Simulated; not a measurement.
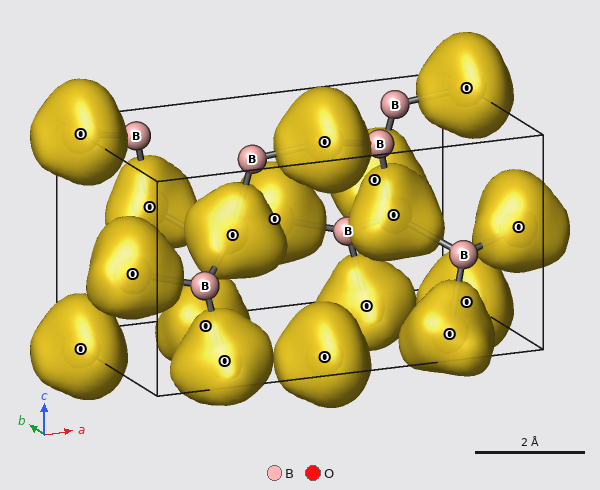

Figure. B2O3. Isosurface of the electron localisation function at 0.65 (yellow), seen slightly off an axis. Only the valence region is drawn (cores and ρ < 0.01 e/Å³ removed). Sticks mark near contacts.

Space group Cmc2₁.

Method: DFT r2SCAN, scalar-relativistic, plane waves, PAW.

Core electrons are frozen (PAW), and the valence fields are smoothed inside the atomic spheres.

> What do the ELF domains correspond to?

The surface consists of twelve regions on O in which the atom's valence shell and bonds are merged, counted in one cell of 20 atoms. Any copies at cell faces, edges or corners count once.

Values along the shortest contacts:
B–O (1.38 Å): the ELF peaks at about 0.90 between the atoms; a polar covalent bond. B–O (1.49 Å): the ELF peaks at about 0.90 between the atoms, as expected for a shared but strongly polarised pair.

Time and hardware: the r2SCAN relaxation behind this (10 atoms in its input) needed 2.1 min of wall time on 2 threads of Intel Xeon at 2.5 GHz (Skylake/Cascade Lake), with a peak memory of 0.63 GiB. The host was shared, so the time is rough. The program was a development build.
